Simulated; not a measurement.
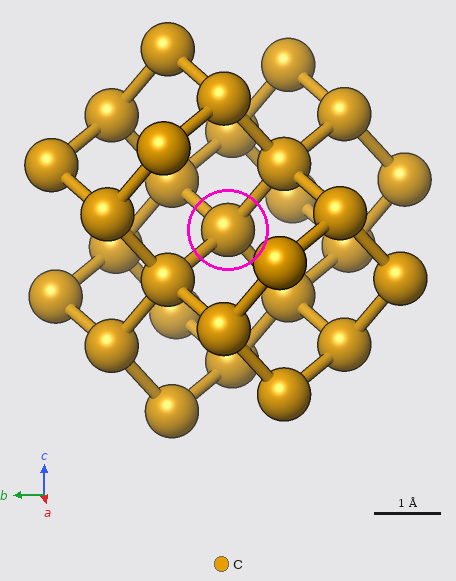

Perfect C. Style: ball-and-stick. Shown: the atoms within 3.3 Å of one point, from a free direction.

Theory: DFT, PBE, plane-wave PAW, default files, scalar-relativistic. Set-up: plane-wave cutoff 420 eV; k-point mesh 3 × 3 × 3; occupations fermi dirac; smearing width 0.01 eV; collinear spin. The axes drawn are those of the host's conventional cell.

A carbon atom is replaced by gallium at the ringed place, in charge state 0. The supercell has 54 sites, and the atoms are relaxed at the host's cell.

> How do the neighbours respond?

In the host the C atom has 4 C at 1.54 Å; the Ga atom ends with 4 C at 1.78 Å. Of the host's atoms, a carbon atom moves furthest from its site, by 0.23 Å. The cell's net moment is 0.41 μB.

The relaxed defect, seen from the same direction:

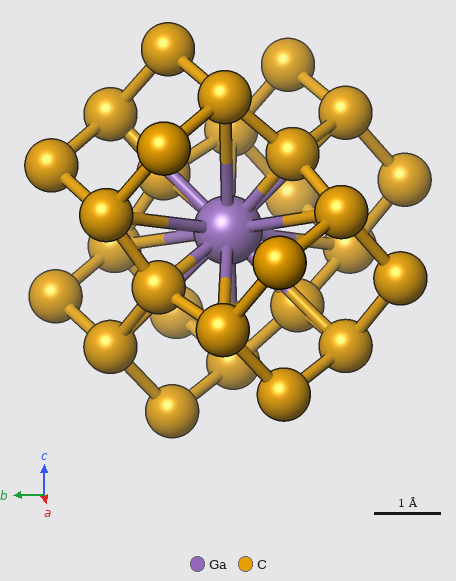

Limits of the set-up: the periodic images lie only 7.6 Å apart, so the values are limited by the cell's size.

A run of the calculation behind this (54 atoms in its input) took 13 min (wall time) on 4 threads of Arm Neoverse N1, with a peak memory of 2.1 GiB. The machine was shared, and the program was a development build.
